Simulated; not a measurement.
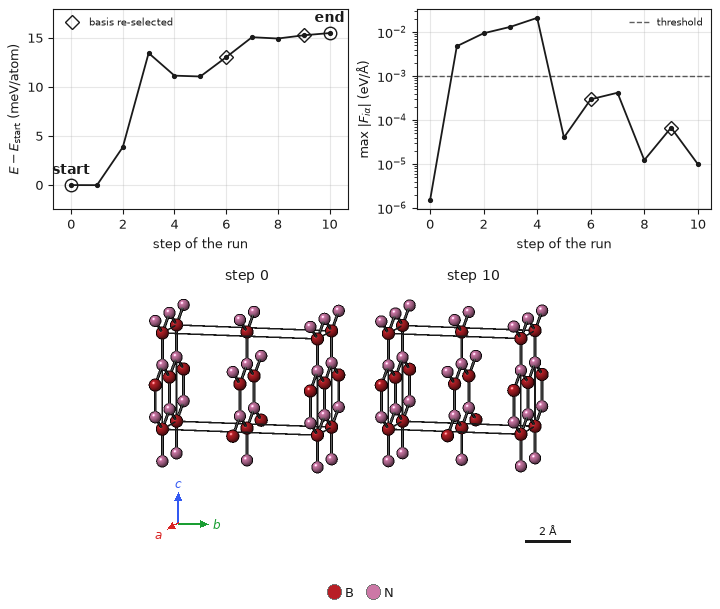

First and last geometry of a relaxation of a crystal of BN (set up in Fmm2), with the history of the run. A ball-and-stick model of the conventional cell (4 times the calculation's cell), seen slightly off an axis. Lengths and directions refer to the drawn axes.

Case: relaxed at 5 GPa.

Theory: DFT PBEsol, scalar-relativistic, plane waves, PAW.

Input
```yaml
crystal:
  lattice:
    - [0.0, 3.5699377718, 2.1677977168]
    - [1.2524386585, 0.0, 2.1677977168]
    - [1.2524386585, 3.5699377718, 0.0]
  atoms:
    - { symbol: B, position: [6.54819e-05, 6.54819e-05, 0.9999345181] }
    - { symbol: "N", position: [0.6666345081, 0.6666345081, 0.3333654919] }
basis:
  ecutwfc: 420
kpoints:
  mp_grid: { grid: [12, 12, 12] }
hamiltonian:
  xc: pbesol
scf:
  occupations: { method: fixed }
output:
  forces: true
  stress: true
  eigenvalues: true
relax:
  adjacent_minimum: "off"
  f_tol: 0.001
  max_steps: 60
  cell: { stress_tol: 0.02, p_target: 5.0 }
```

Did the run converge, and what did it change?

The run was cut off at its time limit before it had confirmed the relaxation, so the last structure need not be the relaxed one. After 8 accepted moves (10 points after the start) the energy has risen by 15.5 meV per atom. With the target pressure of 5 GPa, the enthalpy E + pV changes by −30.7 meV per atom. The pressure goes from 0.00 to 4.99 GPa. The SCF was repeated twice at an unchanged geometry on a basis and grid sized afresh for the cell, which shifted the energy by 2.0 meV per atom at most. The atoms keep their places relative to the cell (all moves are under 0.005 Å). The drawn cell changes as follows: a 2.505 → 2.497 Å (−0.3 %), b 7.140 → 6.100 Å (−14.6 %), c 4.336 → 4.312 Å (−0.5 %); the volume changes by −15.3 %. Among the contacts that change: B1–N2 1.446 → 1.440 Å. The space group stays Fmm2 (No. 42). The run took about 40 core-seconds on a shared host.
